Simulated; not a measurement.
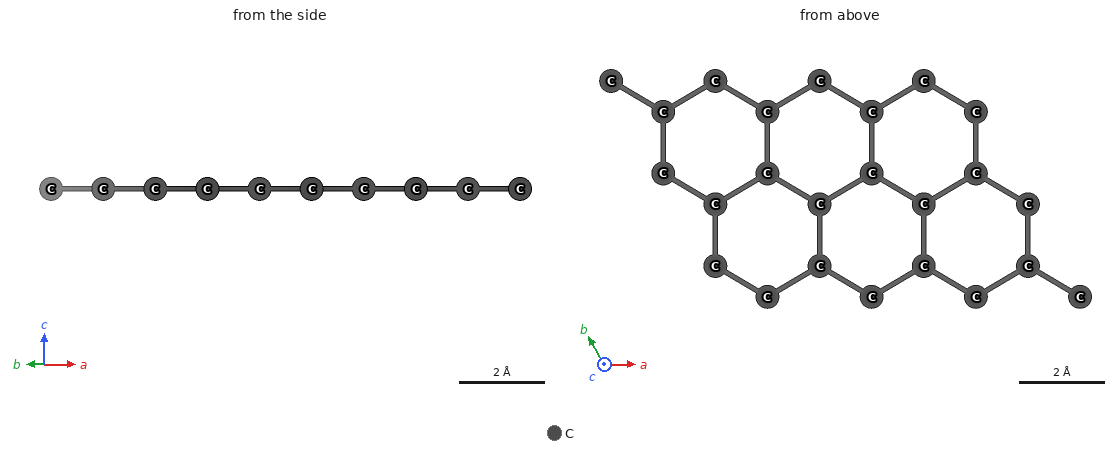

A ball-and-stick picture of a periodic sheet, seen from the side and from above. The surface normal points up in side views; the vacuum is left out. 4×3 cells are drawn in the plane, with atoms at the edges repeated.

The cell holds 2 C.

**Estimate the thickness.**

About 0.0 Å from the lowest to the highest atom.

**Describe the bonded network.**

C is surrounded by three C in a trigonal planar arrangement at about 1.4 Å. The bonds build C layers parallel to the surface.

Origin of the cell: a structure listed in the Materials Project. The cell was then strained or its atoms displaced on purpose. The program was used for an electronic-structure calculation on it.

Run time: the PBEsol single point behind this (2 atoms in its input) took 7.3 s of wall time on one thread (processor not recorded). The program was a development build.
